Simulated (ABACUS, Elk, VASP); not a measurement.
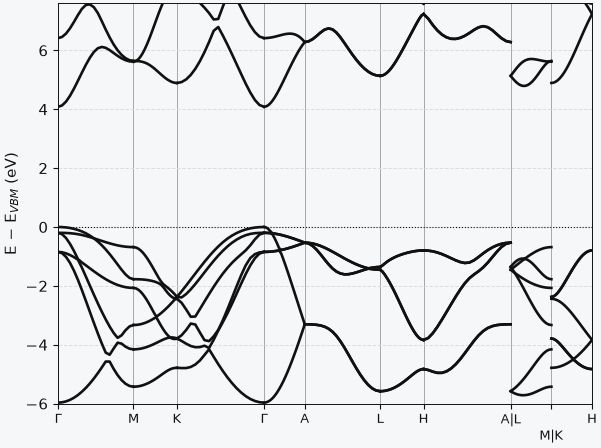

Band structure. Energies are counted from the top of the valence band.

Q: Which system does the plot belong to?
A. wurtzite AlN, space group P6_3mc (No. 186), 4 atoms in the cell (a = 3.128 Å, c = 5.016 Å (hexagonal axes)); LDA
B. fcc Ag, space group Fm-3m, 1 atom in the primitive cell, volume scaled by a factor 1.05 (cubic a = 4.152 Å); PBEsol
C. bcc Nb, space group Im-3m (No. 229), 1 atom in the primitive cell (cubic a = 3.328 Å); RPBE

A: A. The bands leave a gap. The gap along this path is 4.08 eV and direct: both edges lie at Γ. The top valence level at Γ is a single band, not degenerate (spin aside). The next level lies only 0.20 eV lower. The top valence band spans 2.4 eV and the lowest conduction band 3.1 eV. A hexagonal (primitive) lattice: the path Γ–M–K–Γ–A–L–H–A|L–M|K–H runs through the special points of its Brillouin zone.

VASP 6.6.1; LDA, VASP PAW LDA potentials, release 64 (Al, N), no spin polarisation, no spin-orbit coupling, 12×12×8 k mesh, 450 eV cutoff, Gaussian smearing of 0.02 eV.

LDA, GGA and most meta-GGA functionals understate gaps. The cell was derived from a database entry in an earlier step, so it needn't be the measured one.

Wall times: PBEsol band structure in Elk, 6.2 s on 2 threads of AMD EPYC 7R13 (Zen 3). Time covers all that its run computed. The hosts were shared with other jobs.
